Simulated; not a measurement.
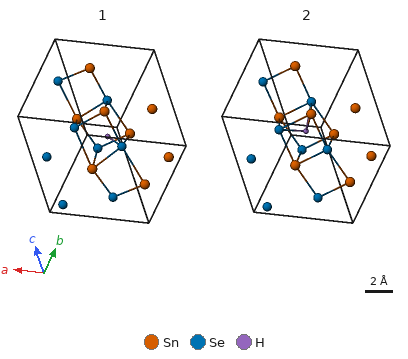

Two geometries of a defect cell of composition Sn8HSe8 (cell charge +1), drawn at one scale. One is the start of a relaxation, the other its converged end. Style: ball-and-stick. Shown: the cell of the calculation (origin shifted), from a free direction.

The calculation used an electronic-structure code, DFT LDA, scalar-relativistic, plane waves, PAW. Set-up: plane-wave cutoff 420 eV; k-point mesh 2 × 2 × 2; occupations gaussian; smearing width 0.05 eV; no spin polarisation; atoms relaxed in a fixed cell; force threshold 0.03 eV/Å; at most 60 steps.

> Which one is relaxed?

Structure 1 is the relaxed one. It is an interstitial H in Cmcm SnSe. The run was meant to prepare an end point of a later path (interstitial hop) calculation, from a guessed geometry; whether the relaxed structure still is that end point isn't judged here. After 11 geometry steps the energy has fallen by 1.245 eV per cell of the calculation. Largest force component: 0.7 eV/Å at the start, 0.017 eV/Å at the end. The H atom moves most: 0.60 Å along [−1 0 −1]. By element the largest moves are H 0.60 Å, Sn 0.32 Å, Se 0.31 Å. The cell stays as it was. Near-neighbour distances that change, for instance: H–Se 2.379 → 1.514 Å, H–Se 2.448 → 2.959 Å, H–Se 2.404 → 2.809 Å, Se–Sn 3.063 → 3.446 Å. New near contacts form, among them: H–Se (2.38 → 1.51 Å). Among the angles between lasting bonds that change: Se–Sn–Se 89.6° → 101.5°, Se–Sn–Se 89.6° → 100.7°, Sn–Se–Sn 89.6° → 98.6°.

Limits of the set-up: the periodic images lie only 7.6 Å apart, so the values are limited by the cell's size; the cell is charged, on a uniform background, and energies carry no finite-size correction.

Run time: the LDA relaxation behind this (17 atoms in its input) needed 43 s (wall time) on 4 threads of Intel Xeon Platinum 8488C (Sapphire Rapids), with a peak memory of 1.6 GiB. Launch command: `dft run input.yaml --threads 4 --pin off --max-ram 10240MiB --backend cpu --events-out ev --progress --plain --runs-dir out`. The host was shared, and the program was a development build.
